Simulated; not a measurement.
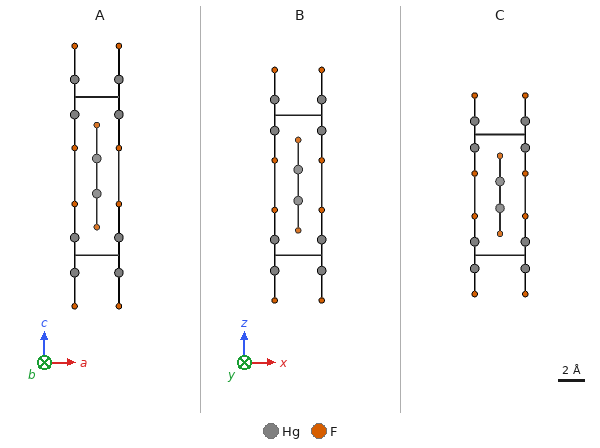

A scan of solid HgF (I4/mmm): the ratio of the cell's length along z to its lengths across, counted as 1 for the reference, is changed at fixed volume (a c/a path), with the atoms kept at their fractional coordinates. x, y and z are the Cartesian axes of the input. A ball-and-stick model of the conventional cell (2 times the calculation's cell), repeated 1 × 1 × 1 with one cell outlined, seen along the b axis. Lengths and directions refer to the drawn axes.

All numbers below come from DFT PBE+D3(BJ), scalar-relativistic, plane waves, PAW. Set-up: plane-wave cutoff 420 eV; k-point mesh 12 × 12 × 12; occupations gaussian; smearing width 0.05 eV; no spin polarisation. Energies (free energies at the smearing named) are counted from the cell as listed in its source, which wasn't relaxed.

Order these geometries by energy, lowest first.

Lowest first: B (the relative ratio 1.00, 0 meV/atom), A (the relative ratio 1.20, 64 meV/atom), C (the relative ratio 0.80, 638 meV/atom). Over the whole scan: the lowest computed point lies at the relative ratio 1.05 (−6 meV/atom). At the ends of the scan the energy is 638 meV/atom (0.80) and 64 meV/atom (1.20). The unrelaxed reference is under a pressure of 2.0 GPa. The distortion keeps the space group I4/mmm. At the relative ratio 0.80 the cell of the drawing goes a 3.660 → 3.943 Å, b 3.660 → 3.943 Å, c 10.900 → 9.393 Å. The band gap on the mesh, 1.36 eV in the reference, closes at 1.20.

Time and hardware: 8 of the runs behind this (PBE+D3(BJ) single point; inputs of 4 atoms) took 9.6 to 12 s of wall time each (median 10 s), on one thread (processor not recorded). The program was a development build.
